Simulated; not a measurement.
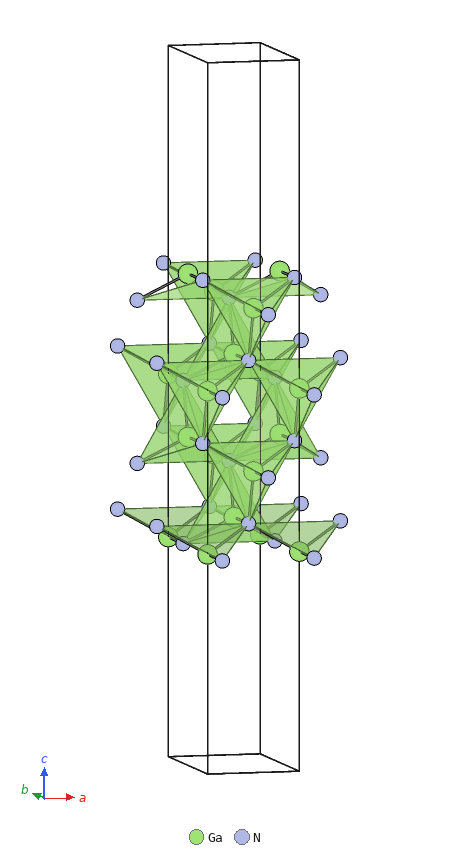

Polyhedral drawing of the structure, looking from the side at a slight tilt. The lines enclose the simulation cell; boundary atoms appear with their images. Some atoms of the next cells are drawn as well.

GaN, a = 3.22 Å, b = 5.24 Å, c = 24.29 Å, α = 90.00°, β = 90.00°, γ = 90.00°.

The calculation used an electronic-structure code, DFT PBE, scalar-relativistic, plane waves, PAW, with plane-wave cutoff 420 eV, k-point mesh 8×5×1, Gaussian smearing of 0.05 eV, no spin polarisation.

Question: How large a gap does the method give, if there is one?

Answer: A semiconductor at this level, with a gap of 0.41 eV on the k-mesh (the true edges may lie between mesh points, so the gap can be somewhat smaller).

Its origin is a structure based on an entry of the Materials Project, from which, or from its relaxed cell, a slab was cut. Earlier steps of the study may have refined or changed the cell and positions. A calculation with the program used it as input.

At this level of theory the cell isn't at rest (force components up to 2.1 eV/Å), so its distances can differ from those at equilibrium, the more so the softer the solid.

Run time: the PBE single point behind this (16 atoms in its input) needed 30 s of wall time on 4 threads of Arm Neoverse V1, with a peak memory of 1.2 GiB. The command was `dft run input.yaml --threads 4 --pin off --max-ram 8192MiB --backend cpu --events-out ev --progress --plain --runs-dir out`. The host was shared, so the time is rough. The program was a development build.
